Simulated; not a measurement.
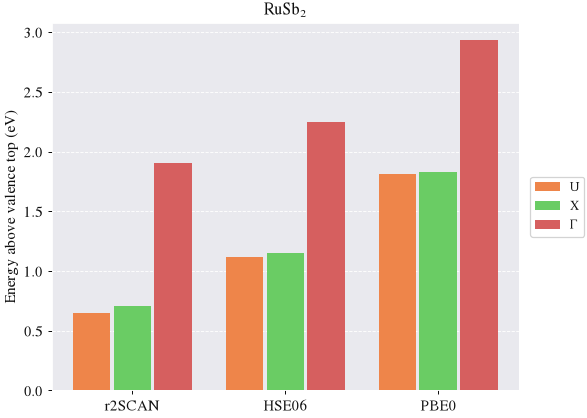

Lowest conduction level at each named k point, counted from the valence-band top at R, by several methods on one cell of RuSb₂, space group Pnnm (No. 58), 6 atoms in the cell, relaxed with r2SCAN; a = 5.98 Å, b = 6.71 Å, c = 3.21 Å, α = 90.00°, β = 90.00°, γ = 90.00°. All runs are without spin-orbit coupling and carry no moments. In reduced coordinates of the cell that was run, U is (0, 0.5, 0.5), X is (0, 0, 0.5) and R is (0.5, 0.5, 0.5). The smallest gap lies off these points.

Does PBE0 shift these levels rigidly from r2SCAN?

The shifts are +1.16 eV at U, +1.12 eV at X and +1.03 eV at Γ, and at points that aren't plotted +1.02 eV (Z), +1.04 eV (Y), +1.27 eV (S), +1.00 eV (T) and +1.19 eV (R): over the named points that both runs hold, a spread of 0.27 eV on a mean of 1.10 eV, so one shift describes them only roughly.

How do the methods rank at U?

From low to high: r2SCAN 0.65, HSE06 1.12, PBE0 1.81 eV.

| method | program | U (eV) | X (eV) | Γ (eV) |
| --- | --- | --- | --- | --- |
| r2SCAN | unnamed code | 0.65 | 0.71 | 1.90 |
| HSE06 | unnamed code | 1.12 | 1.15 | 2.25 |
| PBE0 | unnamed code | 1.81 | 1.83 | 2.93 |

Settings. r2SCAN: built-in PAW set, 4×4×8 k mesh, 500 eV cutoff, Fermi-Dirac smearing of 0.02 eV. HSE06: built-in PAW set, 4×2×4 k mesh, 420 eV cutoff, Fermi-Dirac smearing of 0.02 eV. PBE0: built-in PAW set, 4×2×4 k mesh, 420 eV cutoff, fixed occupations.

These are three of the 5 methods that were run on this cell. The PAW data sets were made with another functional. The cell comes from a database of computed structures, and whether it is the stable form of this composition wasn't checked. Spin-orbit coupling is left out, which matters for Sb. HSE06 and PBE0: the k mesh is coarse, so the values aren't converged, least of all with exact exchange. LDA, GGA and most meta-GGA functionals understate gaps. Over all k points computed the smallest gap is 0.16 eV in r2SCAN, 0.48 eV in HSE06 and 1.12 eV in PBE0, from the valence top at R to the conduction bottom at a point off the named ones. In reduced coordinates of the cell that was run, Z is (0, 0.5, 0), Y is (0.5, 0, 0), S is (0.5, 0, 0.5), T is (0.5, 0.5, 0) and R is (0.5, 0.5, 0.5).

Wall-clock times with 6 atoms in the input: r2SCAN single point, 17 s on 2 threads; PBE0 single point, 97 s on one NVIDIA H100 GPU, with 2 threads; HSE06 single point, 99 s on one NVIDIA H100 GPU, with 2 threads. They ran on 2 threads of AMD EPYC 7R13 (Zen 3), plus one NVIDIA H100 GPU for 2 of the runs. The times give a sense of scale, and aren't a controlled comparison. The hosts were shared, so the times are rough. The program was a development build.
